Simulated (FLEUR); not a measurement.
**Energy of ErN along an even scaling of the cell**

System: ErN (Fm-3m, 2 atoms in the cell).
Method: Kohn-Sham DFT of a periodic cell, PBE, all-electron, spin-polarised (FLEUR MaX-R8.1 (later development tree)).

The 7 runs differ only in the geometry, by an even scaling of the cell at fixed fractional positions. The structure derives from an entry of the Crystallography Open Database.

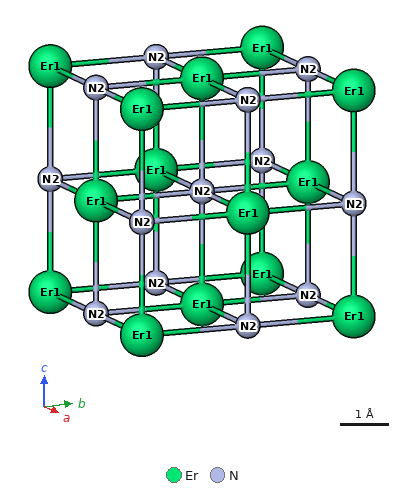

Figure 1. The structure of run 4 (ball-and-stick view of the cell 4 times as large as that of the calculation, set on its symmetry axes, seen slightly off an axis; atoms are numbered from 1 in the order of the input).

## Input of run 4
```
<?xml version="1.0" encoding="UTF-8" standalone="no"?>
<fleurInput fleurInputVersion="0.39">
   <comment>
      ErN                                                                                                 
   </comment>
   <calculationSetup>
      <cutoffs Kmax="4.44" Gmax="13.8" GmaxXC="13.8" numbands="0"/>
      <scfLoop itmax="60" minDistance="0.00001" maxIterBroyd="15" imix="Anderson" alpha="0.05" precondParam="0.0" spinf="2.0" sdNocoIR="T"/>
      <coreElectrons ctail="T" frcor="F" kcrel="0" coretail_lmax="0"/>
      <xcFunctional name="pbe" relativisticCorrections="F"/>
      <magnetism jspins="2"/>
      <soc l_soc="F" theta="0.0" phi="0.0" spav="F"/>
      <expertModes spex="0" secvar="F"/>
      <geometryOptimization l_f="T" forcealpha="1.0" forcemix="BFGS" epsdisp="0.0005" epsforce="0.0002"/>
      <ldaU l_linMix="F" mixParam="0.05" spinf="1.0"/>
   </calculationSetup>
   <cell>
      <bzIntegration valenceElectrons="27.0" mode="hist" fermiSmearingEnergy="0.00183747">
         <kPointListSelection listName="default-1"/>
         <!-- k-points included here -->
         <xi:include xmlns:xi="http://www.w3.org/2001/XInclude" href="kpts.xml"> </xi:include>
      </bzIntegration>
      <!-- symmetry operations included here -->
      <xi:include xmlns:xi="http://www.w3.org/2001/XInclude" href="sym.xml"> </xi:include>
      <bulkLattice scale="1.0">
         <bravaisMatrix>
            <row-1>    0.0000000000000000     4.5807906123366298     4.5807906123366298</row-1>
            <row-2>    4.5807906123366298     0.0000000000000000     4.5807906123366298</row-2>
            <row-3>    4.5807906123366298     4.5807906123366298     0.0000000000000000</row-3>
         </bravaisMatrix>
      </bulkLattice>
   </cell>
   <atomSpecies>
      <species name="Erbium (Er3.000" element="Er" atomicNumber="68">
         <mtSphere radius="2.49" gridPoints="849" logIncrement="0.016"/>
         <atomicCutoffs lmax="10" lnonsphr="8"/>
         <electronConfig flipSpins="F">
            <coreConfig>(1s1/2) (2s1/2) (2p1/2) (2p3/2) (3s1/2) (3p1/2) (3p3/2) (4s1/2) (3d3/2) (3d5/2) (4p1/2) (4p3/2) (4d3/2) (4d5/2)</coreConfig>
            <valenceConfig>(5s1/2) (5p1/2) (5p3/2) (6s1/2) (4f5/2) (4f7/2)</valenceConfig>
            <stateOccupation state="(4f5/2)" spinUp="3.0" spinDown="2.1428571428571"/>
            <stateOccupation state="(4f7/2)" spinUp="4.0" spinDown="2.8571428571429"/>
         </electronConfig>
         <energyParameters s="6" p="5" d="5" f="4"/>
         <lo type="SCLO" l="0" n="5" eDeriv="0"/>
         <lo type="HELO" l="1" n="6" eDeriv="0"/>
         <lo type="HELO" l="1" n="6" eDeriv="1"/>
         <lo type="SCLO" l="2" n="5" eDeriv="2"/>
         <lo type="SCLO" l="3" n="4" eDeriv="2"/>
      </species>
      <species name="Nitrogen (N)" element="N" atomicNumber="7">
         <mtSphere radius="1.62" gridPoints="553" logIncrement="0.019"/>
         <atomicCutoffs lmax="8" lnonsphr="6"/>
         <electronConfig flipSpins="F">
            <coreConfig>(1s1/2)</coreConfig>
            <valenceConfig>(2s1/2) (2p1/2) (2p3/2)</valenceConfig>
            <stateOccupation state="(2p1/2)" spinUp="0.500000" spinDown="0.500000"/>
            <stateOccupation state="(2p3/2)" spinUp="1.000000" spinDown="1.000000"/>
         </electronConfig>
         <energyParameters s="2" p="2" d="3" f="4"/>
         <lo type="SCLO" l="0" n="2" eDeriv="2"/>
         <lo type="SCLO" l="1" n="2" eDeriv="2"/>
         <lo type="SCLO" l="2" n="3" eDeriv="2"/>
      </species>
   </atomSpecies>
   <atomGroups>
      <atomGroup species="Erbium (Er3.000">
         <relPos label="                   1">.0000000000 .0000000000 .0000000000</relPos>
         <force calculate="T" relaxXYZ="TTT"/>
      </atomGroup>
      <atomGroup species="Nitrogen (N)">
         <relPos label="                   2">1.000/2.000 1.000/2.000 1.000/2.000</relPos>
         <force calculate="T" relaxXYZ="TTT"/>
      </atomGroup>
   </atomGroups>
   <output dos="F" band="F" slice="F">
      <checks vchk="F" cdinf="F"/>
      <bandDOS minEnergy="-.5*Htr" maxEnergy="0.5*Htr" sigma="0.015" storeEVData="T"/>
      <vacuumDOS vacdos="F" integ="F" star="F" nstars="0" locx1="0.0" locy1="0.0" locx2="0.0" locy2="0.0" nstm="0" tworkf="0.0"/>
      <unfoldingBand unfoldBand="F" supercellX="1" supercellY="1" supercellZ="1"/>
      <plotting iplot="0" polar="F">
         <plot TwoD="T" vec1="  1.0  0.0  0.0" vec2="  0.0  1.0  0.0" vec3="  0.0  0.0  1.0" zero="  0.0  0.0  0.0" file="plot"/>
      </plotting>
      <chargeDensitySlicing numkpt="0" minEigenval="0.0" maxEigenval="0.0" nnne="0" pallst="F"/>
      <specialOutput eonly="F"/>
      <moessbauerParams electricFieldGradient="T" isomerShift="T" coreHyperfine="T" valenceHyperfine="T"/>
      <magneticCircularDichroism mcd="F" energyLo="-10.0" energyUp="0.0"/>
   </output>
  <!-- We include the file relax.xml here to enable relaxations (see documentation) -->
  <xi:include xmlns:xi="http://www.w3.org/2001/XInclude" href="relax.xml"> <xi:fallback/> </xi:include>
</fleurInput>
```

Command:
```bash
inpgen -f crystal.txt -profile fastHighL; fleur_MPI
```

Lattice vectors (Å) and fractional positions of run 4:
```
   0.000000    2.424050    2.424050
   2.424050    0.000000    2.424050
   2.424050    2.424050    0.000000
Er  0.000000  0.000000  0.000000
N   0.500000  0.500000  0.500000
```

Run 3 has the same physical settings and fractional positions; its lattice vectors (Å) are:
```
   0.000000    2.407781    2.407781
   2.407781    0.000000    2.407781
   2.407781    2.407781    0.000000
```

## Results, with one run withheld

| run | volume per atom (Å³) | free energy per atom, from the lowest run given (meV) |
| --- | --- | --- |
| 1 | 13.389 | 17.06 |
| 2 | 13.674 | 5.37 |
| 3 | 13.959 | ? |
| 4 | 14.244 | 0.00 |
| 5 | 14.529 | 4.93 |
| 6 | 14.814 | 14.36 |
| 7 | 15.098 | 27.92 |

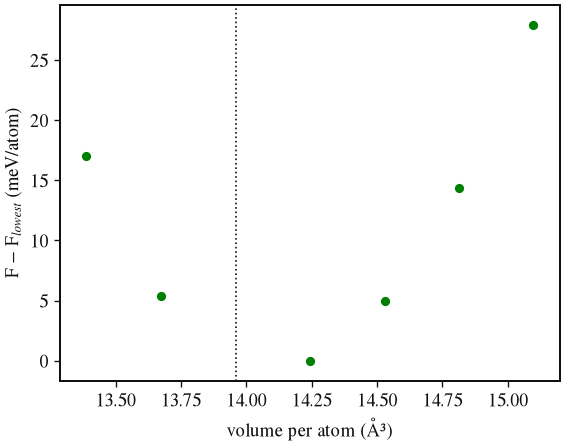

Figure 2. Free energy per atom of the runs given; the dotted line marks run 3.

Estimate the energy of run 3 from the others.

A cubic polynomial in V^(−2/3) (the Birch–Murnaghan form), fitted to the 6 runs given, misses them by at most 0.06 meV per atom. With x = V^(−2/3) − 0.16997 Å⁻², it reads F = 0.20238 − 1349.5 x + 4.9058e+05 x² + 1.7263e+05 x³ (meV per atom). At run 3 it gives −0.08 meV per atom, and the run itself gives −0.05. The fit has its minimum at 14.099 Å³ per atom, where V d²F/dV² gives 146 GPa: the bulk modulus at this level, since symmetry fixes the shape and the positions.

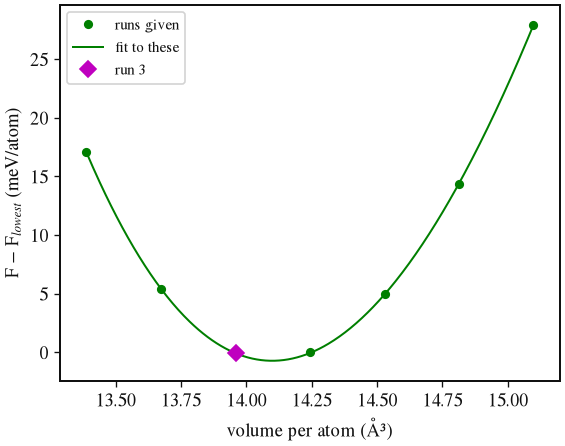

Figure 3. The fit and the withheld run.

## Output (run 3)
```
Welcome to FLEUR        (www.flapw.de)
      MaX-Release 8.1          (www.max-centre.eu)

 ========== k-point set info ==========
 Selected k-point list: default-1
 k-point list type: mesh
 9 x 9 x 9
 Number of k points: 35

 ------------Calculation Setup---------------------------
 Number of MPI-tasks      :            1
 Number of PE/node        :            1
 Number of OMP-threads    :            1
 Most efficient MPI parallelization for:
           1           5           7          35
 Additional eigenvalue parallelization possible
 Number of basis functions:          360
 Approximate size of matrices (H+S) per k-point:         0.002 GB
 --------------------------------------------------------

 Iteration:     1   Distance:     122.07850776 me/bohr^3

 Iteration:     2   Distance:      45.10255415 me/bohr^3

 Iteration:     3   Distance:      33.37282350 me/bohr^3

 Iteration:     4   Distance:      31.53847521 me/bohr^3

 Iteration:     5   Distance:      27.04695926 me/bohr^3

 Iteration:     6   Distance:      18.78187359 me/bohr^3

 Iteration:     7   Distance:      23.20392402 me/bohr^3

 Iteration:     8   Distance:      24.46479138 me/bohr^3

 Iteration:     9   Distance:      26.20356115 me/bohr^3

 Iteration:    10   Distance:       9.35196944 me/bohr^3

 Iteration:    11   Distance:      10.88211457 me/bohr^3

 Iteration:    12   Distance:      17.81042628 me/bohr^3

 Iteration:    13   Distance:       3.21385530 me/bohr^3

 Iteration:    14   Distance:       4.91909811 me/bohr^3

 Iteration:    15   Distance:       4.65925395 me/bohr^3

 Iteration:    16   Distance:       3.88046769 me/bohr^3

 Iteration:    17   Distance:       3.96506680 me/bohr^3

 Iteration:    18   Distance:       2.19639290 me/bohr^3

 Iteration:    19   Distance:       1.85126302 me/bohr^3

 Iteration:    20   Distance:       0.93509930 me/bohr^3

 Iteration:    21   Distance:       1.78186217 me/bohr^3

 Iteration:    22   Distance:       0.54552806 me/bohr^3

 Iteration:    23   Distance:       0.34723317 me/bohr^3

 Iteration:    24   Distance:       0.15976943 me/bohr^3

 Iteration:    25   Distance:       0.51192472 me/bohr^3

 Iteration:    26   Distance:       0.12761779 me/bohr^3

 Iteration:    27   Distance:       0.13463529 me/bohr^3

 Iteration:    28   Distance:       0.02404760 me/bohr^3

 Iteration:    29   Distance:       0.02252607 me/bohr^3

 Iteration:    30   Distance:       0.01812556 me/bohr^3

 Iteration:    31   Distance:       0.01570335 me/bohr^3

 Iteration:    32   Distance:       0.01310981 me/bohr^3

 Iteration:    33   Distance:       0.00550560 me/bohr^3

 Iteration:    34   Distance:       0.00792320 me/bohr^3

 Iteration:    35   Distance:       0.00327917 me/bohr^3

 Iteration:    36   Distance:       0.00039932 me/bohr^3

 Iteration:    37   Distance:       0.00058890 me/bohr^3

 Iteration:    38   Distance:       0.00061678 me/bohr^3

 Iteration:    39   Distance:       0.00010542 me/bohr^3

 Iteration:    40   Distance:       0.00004103 me/bohr^3

 Iteration:    41   Distance:       0.00001582 me/bohr^3

 Iteration:    42   Distance:       0.00000118 me/bohr^3

 ********************************************************************
 Run finished successfully
 Stop message:
   all done
 ********************************************************************
```

Wall time of the runs with 2 atoms in the input: PBE equation of state (6 runs), 98 s to 2.4 min each; PBE single point, 4.1 min. They ran on one thread of Arm Neoverse V1. The times give a sense of scale, and aren't a controlled comparison. The hosts were shared with other jobs, which can slow a run.
